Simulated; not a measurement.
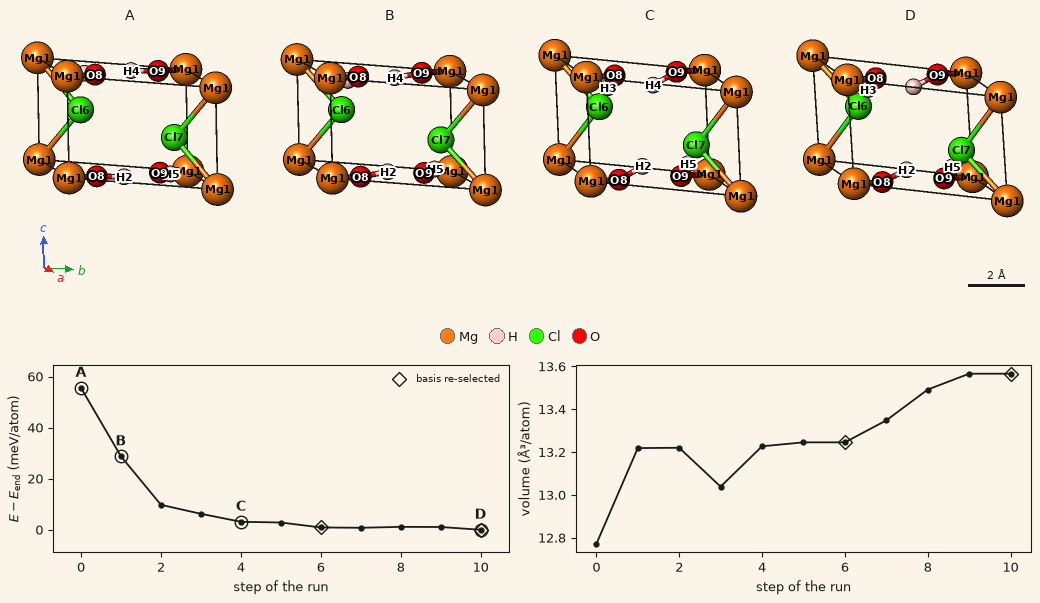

Frames of a relaxation of a crystal of MgH4Cl2O2 (built on the database type) (coarse preliminary run), marked on the history of the run. A ball-and-stick model of the cell of the calculation, seen slightly off an axis.

Case: structure reported for this formula (C2/m, No. 12).

Computed with DFT PBE, scalar-relativistic, plane waves, PAW.

The input:
```yaml
crystal:
  lattice:
    - [3.71395, -4.2868, 0.0]
    - [3.71395, 4.2868, 0.0]
    - [-0.54464, 0.0, 3.60979]
  atoms:
    - { symbol: Mg, position: [0.0, 0.0, 0.0] }
    - { symbol: H, position: [0.80195, 0.40955, 0.023] }
    - { symbol: H, position: [0.59045, 0.19805, 0.977] }
    - { symbol: H, position: [0.19805, 0.59045, 0.977] }
    - { symbol: H, position: [0.40955, 0.80195, 0.023] }
    - { symbol: Cl, position: [0.23723, 0.23723, 0.5588] }
    - { symbol: Cl, position: [0.76277, 0.76277, 0.4412] }
    - { symbol: O, position: [0.7658, 0.2342, 0.0] }
    - { symbol: O, position: [0.2342, 0.7658, 0.0] }
basis:
  ecutwfc: 420
kpoints:
  mp_grid: { grid: [4, 4, 6] }
hamiltonian:
  xc: pbe
scf:
  occupations: { method: gaussian, width: 0.1 }
  lower_state_search: "off"
output:
  forces: true
  stress: true
  eigenvalues: true
relax:
  adjacent_minimum: "off"
  f_tol: 0.04
  max_steps: 70
  cell: { stress_tol: 0.4 }
```

Launched with:
```bash
dft run input.yaml --threads 1 --pin off --max-ram 2560MiB --backend cpu --events-out ev --progress --plain --runs-dir out
```

> Describe the path.

The energy falls by 55.6 meV per atom in 8 accepted moves (10 points after the start). Largest force component: 0.48 eV/Å at the start, 0.011 eV/Å at the end. Pressure: 1.56 GPa at the start and −0.01 GPa at the end. At 2 points the geometry stayed and the basis and grid were re-selected for the new cell (energy shift of 1.9 meV per atom at most each time). The largest moves relative to the cell, 0.52 Å, are those of H2, H3, H4 and H5. H2 goes roughly along +c. By element the largest moves are H 0.52 Å, Cl 0.19 Å, O 0.04 Å. Mg stays in place. Cell: a = b 5.672 → 5.817 Å (+2.6 %), c 3.651 → 3.732 Å (+2.2 %), α 95.6° → 99.5°, β 95.6° → 99.5°, γ 98.2° → 94.6°. Volume +6.2 %. Among the contacts that change: Mg1–Cl6 2.559 → 2.603 Å, Mg1–O8 2.008 → 2.048 Å, Mg1–Cl6 (another image) 2.489 → 2.524 Å. The space group stays C2/m (No. 12). The run took 74 s on 1 thread of Arm Neoverse V2, on a shared host, peak memory 0.41 GiB. Energy changes below include the shifts from bases selected anew. From step 0 to 1: H atoms move most (0.19 Å), volume +3.5 %, energy −26.8 meV per atom. From step 1 to 4: H atoms move most (0.34 Å), energy −25.6 meV per atom. From step 4 to 10: Cl atoms move most (0.08 Å), volume +2.6 %, energy −3.1 meV per atom.

| step | E − E(0), meV/atom | largest force component, eV/Å | pressure, GPa | volume, Å³/atom | note |
| --- | --- | --- | --- | --- | --- |
| 0 | 0.00 | 0.4831 | 1.56 | 12.771 |  |
| 1 | -26.81 | 0.8676 | -0.56 | 13.219 |  |
| 2 | -45.78 | 0.3878 | -0.57 | 13.220 |  |
| 3 | -49.30 | 0.9223 | 1.61 | 13.039 |  |
| 4 | -52.42 | 0.1655 | -0.09 | 13.227 |  |
| 5 | -52.71 | 0.0256 | 0.02 | 13.246 |  |
| 6 | -54.64 | 0.0230 | 0.20 | 13.246 | same geometry, new basis |
| 7 | -54.77 | 0.0066 | 0.14 | 13.348 |  |
| 8 | -54.41 | 0.0854 | -0.08 | 13.492 |  |
| 9 | -54.47 | 0.0106 | -0.05 | 13.566 |  |
| 10 | -55.55 | 0.0107 | -0.01 | 13.566 | same geometry, new basis |
